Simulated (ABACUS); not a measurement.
## Electronic-structure run of InP (part 1 of 2)

- system: InP (2 atoms in the cell)
- method: Kohn-Sham DFT of a periodic cell, LDA, GBRV ultrasoft 1.5 LDA, no spin polarisation (ABACUS 3.10.1)

The structure derives from an entry of the Crystallography Open Database.

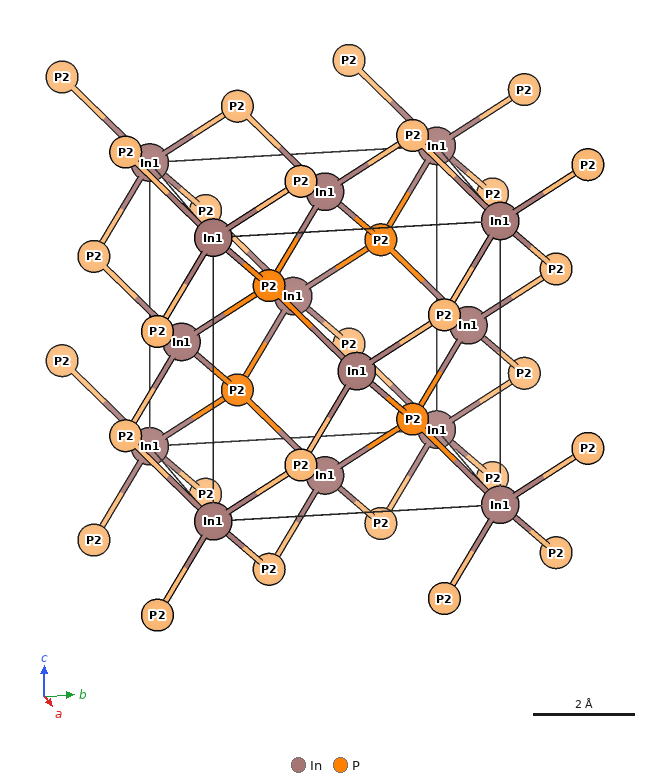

Fig. 1: The structure as given in the input (ball-and-stick view of the cell 4 times as large as that of the calculation, set on its symmetry axes, seen slightly off an axis; neighbours outside the cell are drawn fainter; atoms are numbered from 1 in the order of the input).

**Input**
```
INPUT_PARAMETERS
suffix              InP
calculation         scf
basis_type          pw
pseudo_dir          ./
symmetry            1
dft_functional      pz
ecutwfc             40
pseudo_rcut         10
nspin               1
nbands              19
ks_solver           dav
smearing_method     fd
smearing_sigma      0.00367493
scf_thr             1e-08
scf_nmax            100
mixing_type         broyden
mixing_beta         0.7
cal_force           1
cal_stress          1
ecutrho             320
out_chg             1
kpar                4
```

**File STRU**
```
ATOMIC_SPECIES
In 114.8180 in_lda_v1.4.uspp.F.UPF
P 30.9738 p_lda_v1.5.uspp.F.UPF

LATTICE_CONSTANT
1.8897261246

LATTICE_VECTORS
0.0000000000 2.9305000000 2.9305000000
2.9305000000 0.0000000000 2.9305000000
2.9305000000 2.9305000000 0.0000000000

ATOMIC_POSITIONS
Direct

In
0.0
1
0.0000000000 0.0000000000 0.0000000000 1 1 1

P
0.0
1
0.7500000000 0.7500000000 0.7500000000 1 1 1
```

**File KPT**
```
K_POINTS
0
Gamma
6 6 6 0 0 0
```

Hardware: 4 threads of Intel Xeon (Granite Rapids), 16 GiB of memory available, shared host.

Launch command:
```bash
OMP_NUM_THREADS=1 mpirun -np 4 abacus > log
```

**Output**
```
ABACUS v3.10.1

               Atomic-orbital Based Ab-initio Computation at UStc

 ------------------------------------------------------------------------------------

 READING GENERAL INFORMATION
                           global_out_dir = OUT.InP/
                           global_in_card = INPUT
                               pseudo_dir = ./
                              orbital_dir =
                                    DSIZE = 4
                                    GSIZE = 1

 READING UNITCELL INFORMATION
                                    ntype = 2
                  lattice constant (Bohr) = 1.88973
              lattice constant (Angstrom) = 1

 READING ATOM TYPE 1
                               atom label = In
                      L=0, number of zeta = 1
                      L=1, number of zeta = 1
                      L=2, number of zeta = 1
             number of atom for this type = 1

 READING ATOM TYPE 2
                               atom label = P
                      L=0, number of zeta = 1
                      L=1, number of zeta = 1
                      L=2, number of zeta = 1
             number of atom for this type = 1

                        TOTAL ATOM NUMBER = 2
DIRECT COORDINATES
    atom                   x                   y                   z     mag                  vx                  vy                  vz
taud_In1            0.0000000000        0.0000000000        0.0000000000  0.0000        0.0000000000        0.0000000000        0.0000000000
taud_P1            0.7500000000        0.7500000000        0.7500000000  0.0000        0.0000000000        0.0000000000        0.0000000000

                          Volume (Bohr^3) = 339.666
                             Volume (A^3) = 50.3332

 Lattice vectors: (Cartesian coordinate: in unit of a_0)
                   +0             +2.9305             +2.9305
              +2.9305                  +0             +2.9305
              +2.9305             +2.9305                  +0
 Reciprocal vectors: (Cartesian coordinate: in unit of 2 pi/a_0)
            -0.170619           +0.170619           +0.170619
            +0.170619           -0.170619           +0.170619
            +0.170619           +0.170619           -0.170619
 The esolver type has been set to : ksdft_pw

                PAO radial cut off (Bohr) = 10

 Read in pseudopotential file is in_lda_v1.4.uspp.F.UPF
                     pseudopotential type = US
          exchange-correlation functional = PZ
                 nonlocal core correction = 1
                        valence electrons = 13
                                     lmax = 2
                           number of zeta = 3
                     number of projectors = 6
                           L of projector = 0
                           L of projector = 0
                           L of projector = 1
                           L of projector = 1
                           L of projector = 2
                           L of projector = 2
                PAO radial cut off (Bohr) = 10

 Read in pseudopotential file is p_lda_v1.5.uspp.F.UPF
                     pseudopotential type = US
          exchange-correlation functional = PZ
                 nonlocal core correction = 1
                        valence electrons = 5
                                     lmax = 2
                           number of zeta = 2
                     number of projectors = 6
                           L of projector = 0
                           L of projector = 0
                           L of projector = 1
                           L of projector = 1
                           L of projector = 2
                           L of projector = 2
     initial pseudo atomic orbital number = 13

 SETUP THE ELECTRONS NUMBER
            electron number of element In = 13
      total electron number of element In = 13
             electron number of element P = 5
       total electron number of element P = 5
            AUTOSET number of electrons:  = 18
                           occupied bands = 9
                                   NBANDS = 19
                                   NLOCAL = 18

%%%%%%%%%%%%%%%%%%%%%%%%%%%%%%%%%%%%%%%%%%%%%%%%%%%%%%%%%%%%%%%%%%%%%%%%%%%%%%%%%%%%%%%%%%%%%%%%%%%%%%%%%%
 Warning: the number of valence electrons in pseudopotential > 3 for In: [Kr] 4d10 5s2 5p1
 Pseudopotentials with additional electrons can yield (more) accurate outcomes, but may be less efficient.
 If you're confident that your chosen pseudopotential is appropriate, you can safely ignore this warning.
%%%%%%%%%%%%%%%%%%%%%%%%%%%%%%%%%%%%%%%%%%%%%%%%%%%%%%%%%%%%%%%%%%%%%%%%%%%%%%%%%%%%%%%%%%%%%%%%%%%%%%%%%%

 SETUP THE PLANE WAVE BASIS
 energy cutoff for charge/potential (unit:Ry) = 160
            fft grid for charge/potential = [ 32, 32, 32 ]
                        fft grid division = [ 1, 1, 1 ]
        big fft grid for charge/potential = [ 45, 45, 45 ]
                                     nbxx = 91125
                                     nrxx = 32768

 SETUP PLANE WAVES FOR CHARGE/POTENTIAL
                    number of plane waves = 11575
                         number of sticks = 673

 PARALLEL PW FOR CHARGE/POTENTIAL
     PROC   COLUMNS(POT)             PW
        1            673          11575
 --------------- sum -------------------
        1            673          11575
                            number of |g| = 167
                                  max |g| = 14.3226
                                  min |g| = 0

 energy cutoff for dense charge/potential (unit:Ry) = 320
      fft grid for dense charge/potential = [ 45, 45, 45 ]
                                     nrxx = 91125

 SETUP PLANE WAVES FOR dense CHARGE/POTENTIAL
                    number of plane waves = 32743
                         number of sticks = 1357

 PARALLEL PW FOR dense CHARGE/POTENTIAL
     PROC   COLUMNS(POT)             PW
        1           1357          32743
 --------------- sum -------------------
        1           1357          32743
                            number of |g| = 333
                                  max |g| = 28.8781
                                  min |g| = 0

----------- Double Check Mixing Parameters Begin ------------
mixing_type: broyden
mixing_beta: 0.7
mixing_gg0: 1
mixing_gg0_min: 0.1
mixing_ndim: 8
----------- Double Check Mixing Parameters End ------------

 LATTICE VECTORS: (CARTESIAN COORDINATE: IN UNIT OF A0)
                   +0             +2.9305             +2.9305
              +2.9305                  +0             +2.9305
              +2.9305             +2.9305                  +0
                       right hand lattice = 1
                                   NORM_A = 4.14435
                                   NORM_B = 4.14435
                                   NORM_C = 4.14435
                           ALPHA (DEGREE) = 60
                           BETA  (DEGREE) = 60
                           GAMMA (DEGREE) = 60

 The lattice vectors have been changed (STRU_SIMPLE.cif)

(for optimal symmetric configuration:)
                             BRAVAIS TYPE = 3
                     BRAVAIS LATTICE NAME = 03. Cubic F (face-centered)
                                    ibrav = 3
                                    IBRAV = 3
                                  BRAVAIS = FACE CENTERED CUBIC
                       LATTICE CONSTANT A = 5.861
Original cell was already a primitive cell.
                        ROTATION MATRICES = 48
              PURE POINT GROUP OPERATIONS = 24
                   SPACE GROUP OPERATIONS = 24
                                       C2 = 3
                                       C3 = 8
                                       C4 = 0
                                       C6 = 0
                                       S1 = 6
                                       S3 = 0
                                       S4 = 6
                                       S6 = 0
                              POINT GROUP = T_d
                                       C2 = 3
                                       C3 = 8
                                       C4 = 0
                                       C6 = 0
                                       S1 = 6
                                       S3 = 0
                                       S4 = 6
                                       S6 = 0
               POINT GROUP IN SPACE GROUP = T_d

 SETUP K-POINTS
                                    nspin = 1
                   Input type of k points = Monkhorst-Pack(Gamma)
                                   nkstot = 216
                       right hand lattice = 1
(for reciprocal lattice: )
                             BRAVAIS TYPE = 2
                     BRAVAIS LATTICE NAME = 02. Cubic I (body-centered)
                                    ibrav = 2
                       right hand lattice = 1
(for k-lattice: )
                             BRAVAIS TYPE = 2
                     BRAVAIS LATTICE NAME = 02. Cubic I (body-centered)
                                    ibrav = 2
                       right hand lattice = 1
                        ROTATION MATRICES = 48
                               nkstot_ibz = 16
K-POINTS REDUCTION ACCORDING TO SYMMETRY
     IBZ    DIRECT_X    DIRECT_Y    DIRECT_Z  WEIGHT  ibz2bz
       1  0.00000000  0.00000000  0.00000000  0.0046       0
       2  0.16666667  0.16666667  0.16666667  0.0370       1
       3  0.33333333  0.33333333  0.33333333  0.0370       2
       4  0.50000000  0.50000000  0.50000000  0.0185       3
       5  0.16666667  0.16666667  0.00000000  0.0278       7
       6  0.33333333  0.33333333  0.16666667  0.1111       8
       7  0.50000000  0.50000000  0.33333333  0.1111       9
       8  0.50000000  0.33333333  0.33333333  0.1111      10
       9  0.33333333  0.16666667  0.16666667  0.0556      11
      10  0.33333333  0.33333333  0.00000000  0.0278      14
      11  0.50000000  0.50000000  0.16666667  0.1111      15
      12 -0.33333333  0.33333333  0.33333333  0.0556      16
      13  0.50000000  0.50000000  0.00000000  0.0139      21
      14  0.50000000  0.33333333  0.16666667  0.1111      51
      15  0.50000000  0.33333333 -0.33333333  0.1111      52
      16  0.50000000  0.33333333 -0.16666667  0.0556      58
```
